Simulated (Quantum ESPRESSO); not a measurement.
Run report: Bi, geometry relaxation (part 3 of 3)

The same run, continued: Bi (2 atoms in the cell); Kohn-Sham DFT of a periodic cell, OLYP, spin-orbit coupling, PseudoDojo 0.4 FR PBEsol standard, no spin polarisation (Quantum ESPRESSO 7.5); cutoff 897.98 eV, 3×3×3 k-mesh, cold smearing of 0.272 eV. The structure derives from an entry of the Crystallography Open Database. The settings are looser than a standard set-up, so the numbers are not reference values.

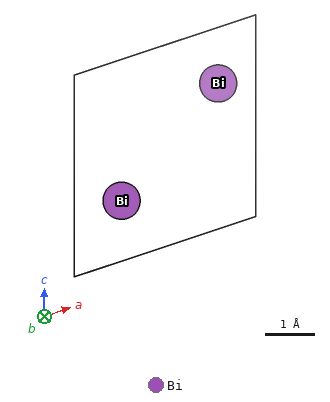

*The structure as given in the input (ball-and-stick view of the reduced cell, along the b axis). An atom can appear more than once, as a periodic image.*

### The input
```
&CONTROL
  calculation = 'relax'
  prefix = 'pwscf'
  outdir = './tmp'
  pseudo_dir = './pseudo'
  tprnfor = .true.
  disk_io = 'low'
  nstep = 40
  forc_conv_thr = 0.0004
  etot_conv_thr = 1d-05
/
&SYSTEM
  ibrav = 0
  nat = 2
  ntyp = 1
  ecutwfc = 66
  nbnd = 44
  input_dft = 'XC-000I-000I-110L-131L-000I-000I'
  occupations = 'smearing'
  smearing = 'mv'
  degauss = 0.01999163
  noncolin = .true.
  lspinorb = .true.
/
&ELECTRONS
  conv_thr = 4d-10
  electron_maxstep = 120
  mixing_beta = 0.5
/
&IONS
  ion_dynamics = 'damp'
/
ATOMIC_SPECIES
Bi   208.9804 Bi.upf
CELL_PARAMETERS angstrom
   2.2675000000    1.3091417354    3.9380000000
  -2.2675000000    1.3091417354    3.9380000000
   0.0000000000   -2.6182834708    3.9380000000
ATOMIC_POSITIONS crystal
Bi     0.7543410000    0.8055280000    0.7396270000
Bi     0.2434050000    0.2720200000    0.2063330000
K_POINTS automatic
3 3 3 0 0 0
```

Command:
```bash
OMP_NUM_THREADS=1 pw.x -in pw.in > pw.out
```

### Key numbers

- outcome: converged
- space group (tolerance 0.01 Å): C2/m (12) → R-3m (166)
- electrons treated: 30
- free energy: −4475.9587 eV
- Fermi energy: 10.101 eV
- gap on the k-point mesh: 0.48 eV
- final volume: 70.14 Å³
- largest force (length of the vector) at the end: 0.004 eV/Å
- final cell: a = 4.729 Å, b = 4.729 Å, c = 4.729 Å, α = 57.30°, β = 57.30°, γ = 57.30°
- hardware: 1 thread of AMD EPYC (Zen 3), 24 GiB of memory available, shared host
- wall time: 8.5 min
- peak memory: 0.22 GiB

### Notes

Settings chosen away from the usual ones: ion_dynamics set to damp; smearing set to cold (from methfessel-paxton); width set to 0.272 (from 0.2). The settings depart from the standard set-up of this series, which can bear on the numbers. Further notes kept with the run: potentials made for another functional. Points of doubt noted for this run: coarse mesh; potentials made for another functional. So coarse a mesh can miss the band edges, so the true gap of this method can be much smaller, or zero.
